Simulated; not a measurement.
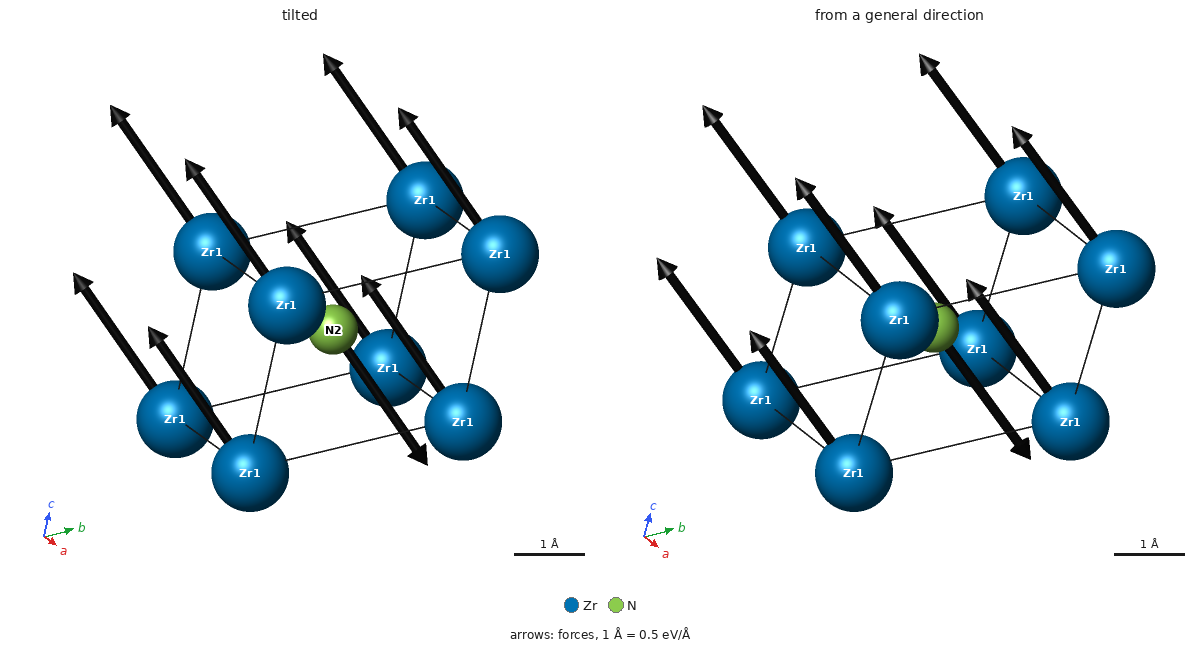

Spheres-only representation of a periodic structure, projected slightly off an axis and from a general direction. Thin lines show the cell (the run's own, in a reduced setting), with boundary atoms drawn in all their periodic places. The arrows are the computed forces on the atoms.

System: ZrN. The numbers come from DFT PBE, scalar-relativistic, plane waves, PAW, using plane waves up to 420 eV, k-points about 0.17 Å⁻¹ apart, Gaussian smearing of 0.1 eV, no spin polarisation.

Question: Would an optimiser stop at this geometry?

Answer: No. The atoms still feel forces of up to about 1 eV/Å, far above a usual threshold of 0.01 to 0.03 eV/Å.

Question: Which atom carries the strongest force?

Answer: Zr1 and N2, about 1 eV/Å.

The initial geometry was a structure as deposited in the Crystallography Open Database. The cell was then strained or its atoms displaced on purpose. It went into a calculation with the program.

The PBE single point behind this (2 atoms in its input) took 20 s of wall time on one thread (processor not recorded). The program was a development build.
